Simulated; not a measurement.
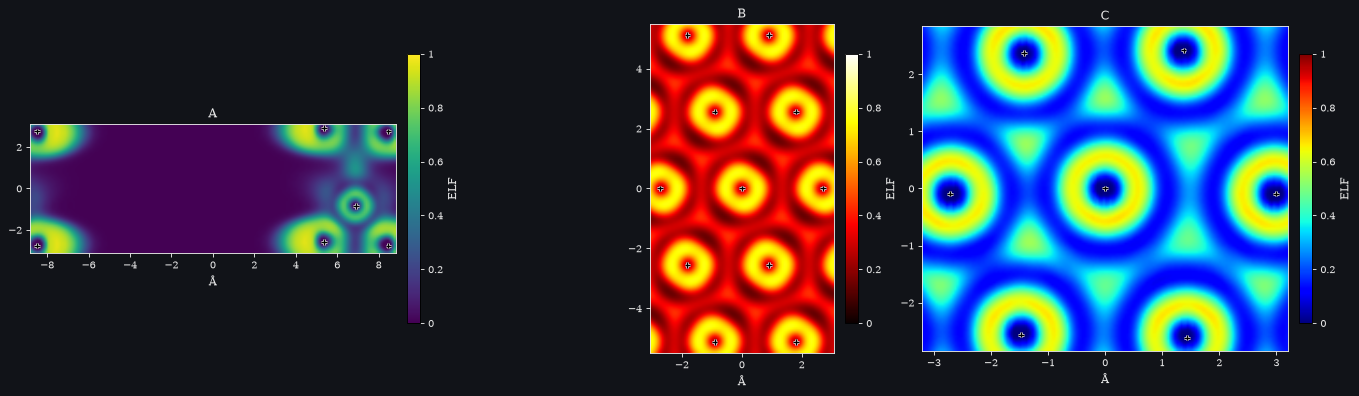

The ELF of 3 systems, each on a plane through atoms (crosses mark nuclei in the plane).

Level of theory: DFT PBEsol, scalar-relativistic, plane waves, PAW.

System 1: Mo, the (100) plane of the calculation cell. Space group Im-3m; computed pressure about −3 GPa in this cell; computed without spin polarisation.

```xyz
8
Lattice="-3.1420 -3.1420 3.1420 -3.1420 3.1420 -3.1420 3.1420 -3.1420 -3.1420" Properties=species:S:1:pos:R:3 pbc="T T T"
Mo   -1.5710   -1.5710   -1.5710
Mo    0.0000    0.0000   -3.1420
Mo    0.0000   -3.1420    0.0000
Mo    1.5710   -1.5710   -1.5710
Mo   -3.1420    0.0000    0.0000
Mo   -1.5710    1.5710   -1.5710
Mo   -1.5710   -1.5710    1.5710
Mo    0.0000    0.0000    0.0000
```

System 2: Ti, the (100) plane of the conventional cell. Space group P1; changed on purpose from its base cell (all atoms moved at random (sigma 0.06 A a component), cell strained at random (sigma 0.01)); not relaxed (largest force 0.8 eV/Å); computed without spin polarisation.

System 3: WS2, the (110) plane of the conventional cell. Space group P1; a cell that goes back to a database of computed crystals (as listed there, or changed since), not necessarily the ambient phase; not relaxed (largest force 1.2 eV/Å).

```xyz
3
Lattice="1.5918 -2.7570 0.0000 1.5918 2.7570 0.0000 0.0000 0.0000 16.9506" Properties=species:S:1:pos:R:3 pbc="T T T"
W     1.5918   -0.9190    0.0000
S     1.5122    0.8395   15.3911
S     1.6713    0.9986    1.5595
```

Q: Which map belongs to which system?

A: Panel A is system 3, WS2: the plane holds W and S. W–S (2.35 Å): the ELF peaks at about 0.85 in the valence shell of S, 0.8 Å from its nucleus, and is about 0.50 at the midpoint. Panel B is system 1, Mo: the plane holds Mo. Mo–Mo (2.72 Å): the ELF is about 0.30 at the midpoint; no shared electron pair shows on this line. Panel C is system 2, Ti: the plane holds Ti. Ti–Ti (2.71 Å): the ELF is about 0.20 at the midpoint (no localised pair shows between them).

Time and hardware: 3 timed runs behind this (PBEsol single point; inputs of 3 to 8 atoms) took 5.2 s to 1.8 min of wall time each, on 2 threads of AMD EPYC 9R45 (Zen 5) or Intel Xeon 6975P-C (Granite Rapids). Launch command: `dft run input.yaml --threads 2 --pin off --max-ram 5120MiB --backend cpu --events-out ev --progress --plain --runs-dir out`. The hosts were shared with other jobs. The program was a development build.
